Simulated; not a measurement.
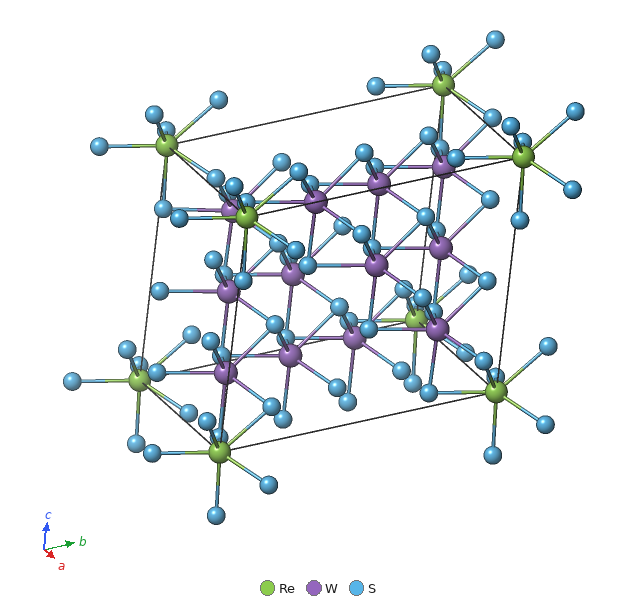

The figure gives a ball-and-stick picture of the atoms, viewed slightly off an axis. The wireframe shows the simulation cell. Some atoms of the next cells are drawn as well.

The composition is ReW$_{12}$S$_{26}$.

**Give the coordination environment of W.**

Each W has six S in a trigonal prismatic arrangement. Not all metal-metal contacts are counted.

**What lies around Re?**

Each Re has six S in a trigonal prismatic arrangement. Not all metal-metal contacts are counted.

**Describe the bonded network.**

The bonds build ReW12S26 layers parallel to (111).

The model was built from a structure listed in the Materials Project, repeated into a supercell with a point defect put in. The atoms were relaxed in a fixed cell with the program, DFT PBE, scalar-relativistic, plane waves, PAW.

Timing: the PBE relaxation behind this (39 atoms in its input) took 73 s (wall time) on 4 threads of AMD EPYC 9R45 (Zen 5), with a peak memory of 3.8 GiB. The host was shared, so the time is rough. The program was a development build.
